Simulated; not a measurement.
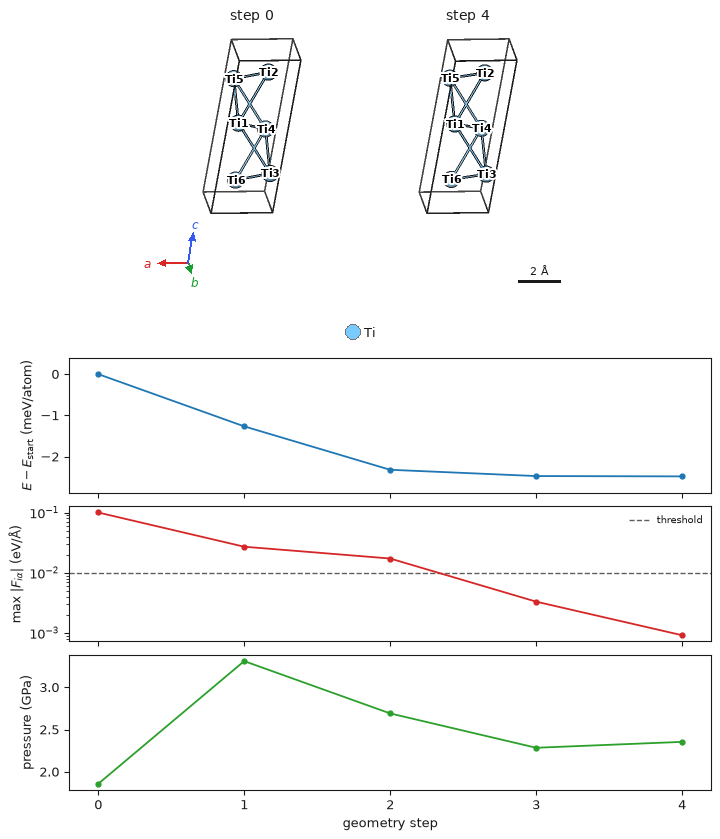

First and last geometry of a relaxation of solid Ti (set up in P-1), with the history of the run. A ball-and-stick model of the reduced cell, seen from a free direction. Lengths and directions refer to the drawn axes.

Level of theory: DFT PBE, scalar-relativistic, plane waves, PAW; settings changed.

Input file:
```yaml
crystal:
  lattice:
    - [5.4700937548, 0.0, 0.0]
    - [-2.7350468774, 8.2051406323, 0.0]
    - [-1.6120919785, 1.0521823026, 2.2874594026]
  atoms:
    - { symbol: Ti, position: [0.25, 0.4444444444, 0.5833333333] }
    - { symbol: Ti, position: [0.25, 0.1111111111, 0.5833333333] }
    - { symbol: Ti, position: [0.25, 0.7777777778, 0.5833333333] }
    - { symbol: Ti, position: [0.75, 0.5555555556, 0.4166666667] }
    - { symbol: Ti, position: [0.75, 0.2222222222, 0.4166666667] }
    - { symbol: Ti, position: [0.75, 0.8888888889, 0.4166666667] }
basis:
  ecutwfc: 420
kpoints:
  mp_grid: { grid: [7, 5, 15] }
hamiltonian:
  xc: pbe
scf:
  occupations: { method: gaussian, width: 0.1 }
  mixing: { algorithm: anderson, beta: 0.005, ndim: 1 }
  max_iter: 50
output:
  forces: true
  eigenvalues: true
  stress: true
relax:
  adjacent_minimum: "off"
  f_tol: 0.01
  max_steps: 50
  cell: { fix: [a, b, gamma], stress_tol: 0.1 }
```

Command:
```bash
dft run input.yaml --threads 8 --pin off --max-ram 28672MiB --backend cpu --events-out ev --progress --plain --runs-dir out
```

Question: Read the history and describe the run.

Answer: The run was cut off at its time limit before it had confirmed the relaxation, so the last structure need not be the relaxed one. The input was poor on purpose: mixing far too weak. After 4 geometry steps the energy has fallen by 2.5 meV per atom. The largest force component goes from 0.1 to 0.00092 eV/Å. Pressure: 1.86 GPa at the start and 2.35 GPa at the end. The largest moves relative to the cell, 0.036 Å, are those of Ti1, Ti2, Ti3, Ti4, Ti5 and Ti6. Ti1 goes along [−3 0 −2]. The volume changes by −0.5 %, with a 2.990 → 2.982 Å (−0.3 %), b 4.607 → 4.603 Å (−0.1 %), c 7.593 → 7.589 Å (−0.1 %), β 100.4° → 100.6°, γ 90.5° → 90.3°. Among the contacts that change: Ti1–Ti5 2.756 → 2.799 Å, Ti1–Ti4 2.926 → 2.887 Å, Ti1–Ti5 (another image) 2.920 → 2.953 Å, Ti1–Ti4 (another image) 2.824 → 2.791 Å. The space group stays P-1 (No. 2).

| step | E − E(0), meV/atom | largest force component, eV/Å | pressure, GPa | volume, Å³/atom |
| --- | --- | --- | --- | --- |
| 0 | 0.00 | 0.1006 | 1.86 | 17.111 |
| 1 | -1.27 | 0.0272 | 3.31 | 16.895 |
| 2 | -2.32 | 0.0173 | 2.69 | 16.985 |
| 3 | -2.47 | 0.0033 | 2.28 | 17.044 |
| 4 | -2.48 | 0.0009 | 2.35 | 17.034 |

Cost: the run behind this (6 atoms in its input) was stopped at its time limit after 4.4 min of wall time on 8 threads of Intel Xeon Platinum 8488C (Sapphire Rapids), with a peak memory of 3.2 GiB. The host was shared, and the program was a development build.
